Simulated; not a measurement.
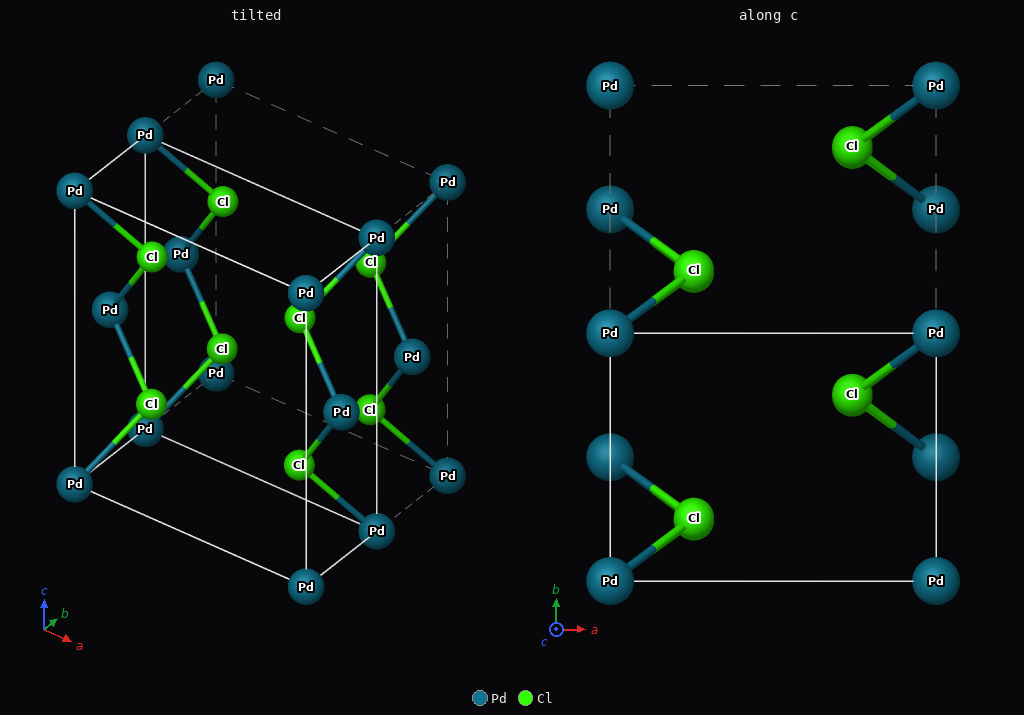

Ball-and-stick representation of a periodic structure, projected slightly off an axis and along the c axis. The conventional unit cell (solid box) is repeated to 1×2×1 cells.

PdCl2, space group P2_1/c (No. 14), a = 5.45 Å, b = 3.96 Å, c = 6.46 Å, α = 90.00°, β = 107.17°, γ = 90.00°.

The numbers come from DFT PBE+D3(BJ), scalar-relativistic, plane waves, PAW, using E_cut = 420 eV, k-points about 0.17 Å⁻¹ apart, Gaussian smearing of 0.02 eV, no spin polarisation.

**Does it come out as a metal, or with a gap?**

A semiconductor at this level, with a gap of 0.58 eV on the k-mesh (the true edges may lie between mesh points, so the gap can be somewhat smaller).

Its origin is a structure listed in the Materials Project. This is the structure after a relaxation with DFT PBE+D3(BJ), scalar-relativistic, plane waves, PAW.

The PBE+D3(BJ) cell relaxation behind this (6 atoms in its input) took 3.3 min on one thread of Arm Neoverse N1. The host was shared, so the time is rough. The program was a development build.
